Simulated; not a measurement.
# Run report: Ga₁₆P₁₅ (charge +3), geometry relaxation (part 5 of 5)

The same run, continued: Ga₁₆P₁₅ (defect cell, 31 atoms in the cell, total charge +3); DFT PBE, scalar-relativistic, plane waves, PAW, spin-polarised; cutoff 420 eV, 2×2×2 k-mesh, Gaussian smearing of 0.02 eV, collinear spins. The structure derives from a Materials Project entry. It belongs to a series of runs on one base structure; here: V_P, charge +3, atoms relaxed at the host's cell.

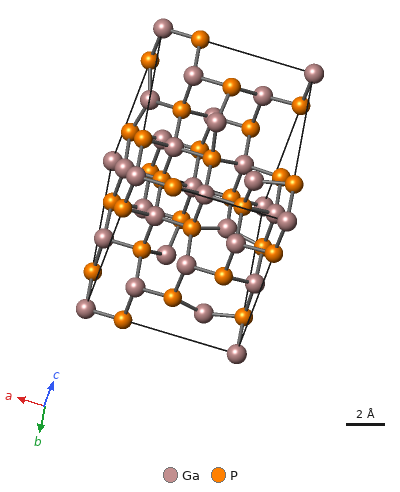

*The geometry at step 6 of the log (ball-and-stick view of the cell of the calculation, seen at an oblique angle).*

Trajectory as extended XYZ, continued:
```
31
Lattice="-5.5051 5.5051 5.5051 5.5051 -5.5051 5.5051 5.5051 5.5051 -5.5051" Properties=species:S:1:pos:R:3:forces:R:3 step=5 energy=-71894.73356
Ga   -0.2718    0.2704    5.7744   -0.0436   0.0533   0.0543
Ga    5.5329    2.7762    2.7714   -0.0004  -0.0037  -0.0072
Ga    0.0264    5.4831   -0.0228   -0.0012   0.0018   0.0010
Ga   -2.7686    2.7728    5.4860   -0.0021   0.0038   0.0008
Ga    0.0278    2.7726    2.7755   -0.0011  -0.0083  -0.0046
Ga    2.7365    5.4867    2.7721   -0.0007   0.0006   0.0042
Ga    2.7365    2.7695    5.4823   -0.0007  -0.0011  -0.0039
Ga    0.0279   -0.0256   -0.0219   -0.0011   0.0039   0.0068
Ga   -2.7688    5.4828    2.7687   -0.0013  -0.0035  -0.0021
Ga    5.2326    2.4799   -3.0255   -0.0413  -0.0522  -0.0532
Ga    5.5329   -0.0216   -0.0261   -0.0009   0.0076   0.0043
Ga    3.0400   -3.0346    5.7843    0.0263  -0.0276   0.0291
Ga    5.5315   -2.7325    2.7718   -0.0008  -0.0002  -0.0010
Ga    2.7348    5.4837   -2.7334    0.0076   0.0001  -0.0003
Ga    2.7347    2.7725   -0.0224    0.0080  -0.0006  -0.0001
Ga    3.0399    0.2805    2.4700    0.0267   0.0270  -0.0293
P     6.8464    1.3586    1.3914    0.0120  -0.0213   0.0207
P     1.3817    4.1280   -1.3781   -0.0040  -0.0005   0.0001
P    -1.3911    1.3933    4.0882   -0.0142   0.0224   0.0040
P     1.3411    1.3925    1.3578    0.0127   0.0205  -0.0206
P     4.1141    4.0891    1.3922   -0.0145   0.0043   0.0223
P     4.1545    1.3943    4.1655    0.0204   0.0235  -0.0070
P    -4.1207    4.1278    4.1273   -0.0014   0.0002   0.0004
P    -1.3508    4.1662    1.3932    0.0196  -0.0075   0.0246
P     1.4180    6.8659    1.3603   -0.0057  -0.0279  -0.0298
P     1.3846    4.1280    4.1272   -0.0015   0.0005   0.0002
P     4.1546   -4.1486    4.0890    0.0197  -0.0250   0.0069
P     1.4183    1.3899    6.8941   -0.0071   0.0274   0.0289
P     4.1139    4.1668   -4.1478   -0.0144  -0.0026  -0.0242
P     4.1139    1.3575   -1.3389   -0.0153  -0.0229  -0.0021
P     4.1543   -1.4154    1.3561    0.0202   0.0080  -0.0235
31
Lattice="-5.5051 5.5051 5.5051 5.5051 -5.5051 5.5051 5.5051 5.5051 -5.5051" Properties=species:S:1:pos:R:3:forces:R:3 step=6 energy=-71894.73861
Ga   -0.2860    0.2903    5.7946    0.0025  -0.0018  -0.0017
Ga    5.5352    2.7764    2.7696    0.0034   0.0033  -0.0029
Ga    0.0244    5.4798   -0.0260   -0.0029  -0.0033  -0.0035
Ga   -2.7715    2.7762    5.4849   -0.0036   0.0034   0.0025
Ga    0.0301    2.7704    2.7756    0.0033  -0.0029   0.0033
Ga    2.7336    5.4856    2.7755   -0.0034   0.0026   0.0034
Ga    2.7336    2.7703    5.4790   -0.0034  -0.0026  -0.0035
Ga    0.0302   -0.0256   -0.0203    0.0032  -0.0033   0.0027
Ga   -2.7715    5.4797    2.7695   -0.0037  -0.0034  -0.0027
Ga    5.2191    2.4605   -3.0454    0.0026   0.0019   0.0018
Ga    5.5352   -0.0196   -0.0263    0.0034   0.0028  -0.0032
Ga    3.0499   -3.0451    5.7950   -0.0031   0.0029  -0.0026
Ga    5.5296   -2.7290    2.7753   -0.0028   0.0035   0.0035
Ga    2.7391    5.4798   -2.7298    0.0030  -0.0036   0.0036
Ga    2.7392    2.7761   -0.0261    0.0029   0.0035  -0.0035
Ga    3.0499    0.2907    2.4594   -0.0030  -0.0028   0.0028
P     6.8504    1.3532    1.3969    0.0018  -0.0023   0.0023
P     1.3818    4.1280   -1.3779    0.0004  -0.0001  -0.0001
P    -1.3933    1.3978    4.0907   -0.0019   0.0024   0.0013
P     1.3453    1.3977    1.3524    0.0019   0.0022  -0.0023
P     4.1118    4.0915    1.3970   -0.0020   0.0013   0.0023
P     4.1570    1.3979    4.1637    0.0020   0.0021  -0.0014
P    -4.1232    4.1280    4.1272    0.0001   0.0000   0.0001
P    -1.3481    4.1644    1.3971    0.0020  -0.0014   0.0022
P     1.4182    6.8584    1.3525   -0.0012  -0.0026  -0.0026
P     1.3820    4.1280    4.1272   -0.0001   0.0000   0.0000
P     4.1570   -4.1522    4.0907    0.0019  -0.0023   0.0015
P     1.4182    1.3975    6.9019   -0.0013   0.0025   0.0027
P     4.1118    4.1645   -4.1528   -0.0019  -0.0012  -0.0024
P     4.1118    1.3530   -1.3414   -0.0020  -0.0023  -0.0012
P     4.1570   -1.4136    1.3522    0.0019   0.0014  -0.0022
```

Key numbers:

| quantity | value |
| --- | --- |
| outcome | converged |
| electrons treated | 280 |
| free energy | −71894.7386 eV |
| Fermi energy | 6.510 eV |
| gap on the k-point mesh | 1.51 eV |
| net moment of the cell | 0.00 μB |
| integrated absolute moment | 0.00 μB |
| final volume | 667.36 Å³ |
| largest force (length of the vector) at the end | 0.006 eV/Å |
| hardware | 8 threads of Arm Neoverse V1, 24 GiB of memory available, shared host |
| wall time | 7.3 min (CPU time 57 min) |
| peak memory | 4 GiB |

Warnings of the run: starting moments were lost or changed.
